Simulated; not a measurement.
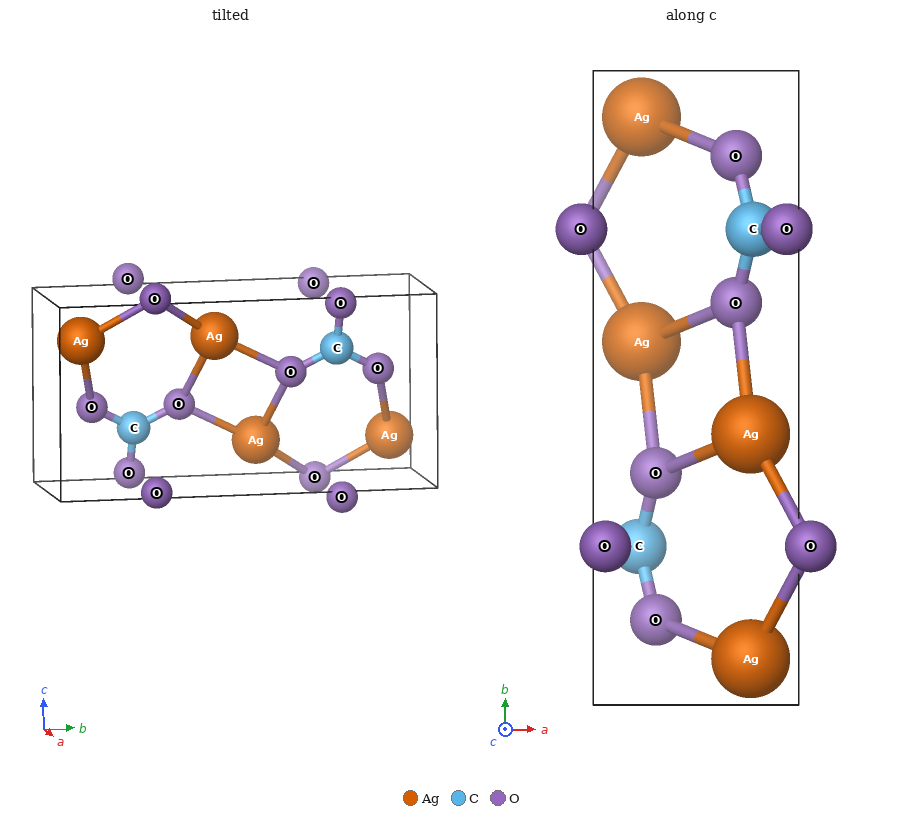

Structure drawing (ball-and-stick), viewed slightly off an axis and along the c axis. Lines trace the edges of the conventional unit cell.

Cell constants: a = 3.108 Å, b = 9.594 Å, c = 4.864 Å, α = 90.00°, β = 91.80°, γ = 90.00°.

Q: Determine the stoichiometry.

A: Ag₂CO₃. The cell holds 4 Ag, 2 C, 6 O, counting shared atoms by their share.

Q: Give the space group.

A: P2_1/m (No. 11), with Ag on 4f, C on 2e, O on 4f and O on 2e.

Q: What are the neighbours of C?

A: Each C has three O in a trigonal planar arrangement at about 1.3 Å.

Q: How do the bonded atoms link up through the crystal?

A: The bonds build a three-dimensional framework.

Its origin is a structure listed in the Materials Project. Earlier steps of the study may have refined or changed the cell and positions. It was the input of a calculation with the program.

The r2SCAN+rVV10 single point behind this (12 atoms in its input) needed 39 s of wall time on 4 threads of Arm Neoverse V2, with a peak memory of 1.4 GiB. The host was shared, and the program was a development build.
